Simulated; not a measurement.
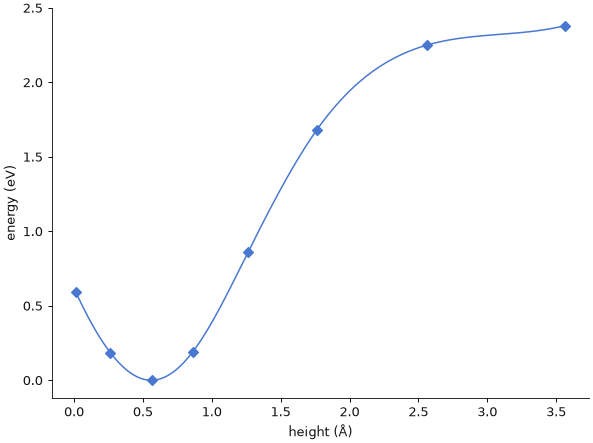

Plotted: energy against height for H lifted off a slab of content Mo₃S₆.

Structure:
```yaml
crystal:
  lattice:
    - [3.12040, 0.00000, 0.00000]
    - [-1.56020, 6.15230, 0.00000]
    - [0.00000, 0.00000, 25.65980]
  atoms:
    - { symbol: S, position: [0.89272, 0.78544, 0.33126] }
    - { symbol: Mo, position: [0.53216, 0.06431, 0.35685] }
    - { symbol: S, position: [0.17159, 0.34318, 0.38244] }
    - { symbol: S, position: [0.42488, 0.84975, 0.43544] }
    - { symbol: Mo, position: [0.06343, 0.12684, 0.45604] }
    - { symbol: S, position: [0.70474, 0.40947, 0.48620] }
    - { symbol: S, position: [0.96287, 0.92574, 0.54113] }
    - { symbol: Mo, position: [0.60286, 0.20572, 0.55886] }
    - { symbol: S, position: [0.17302, 0.34604, 0.61720] }
    - { symbol: H, position: [0.33968, 0.17937, 0.63917] }
```

How it was computed, with an electronic-structure code: energy and normal force of an adatom against its height over the highest atom of the given rigid slab, above the lowest point of a coarse grid of places, energies count from that point, plane waves with PAW datasets, Γ-centred k mesh. Level: PBEsol, no spin polarisation.

wave cutoff 420 eV; k mesh 10×5×1; occupations Gaussian; smearing width 0.1 eV; boundary dipole corrected; adsorbate H.

From this curve and the settings, what does the calculation give for the force along normal at the same points?

The force along normal goes from 2.144 eV/Å at height 0.014 Å to −0.038 eV/Å at 3.564 Å, not monotonically, with a low of −1.852 eV/Å at 1.264 Å, and changes sign near 0.6 Å.

```csv
height (Å),force along normal (eV/Å)
0.014,2.144
0.264,1.174
0.564,0.001
0.864,-1.231
1.264,-1.852
1.764,-1.274
2.564,-0.316
3.564,-0.038
```

Limits of the calculation: no spin polarisation, a magnetic state may lie lower; without spin the lifted atom lies too high; xc potential rough in thin density.

Wall times with 10 atoms in the input: PBEsol single point (7 runs), 18 to 21 s each; PBEsol relaxation, 60 s. They ran on 4 threads of Intel Xeon Platinum 8259CL (Skylake/Cascade Lake). Launch command: `dft run input.yaml --threads 4 --pin off --max-ram 10240MiB --backend cpu --events-out ev --progress --plain --runs-dir out`. The times give a sense of scale, and aren't a controlled comparison. The hosts were shared, so the times are rough. The program was a development build.
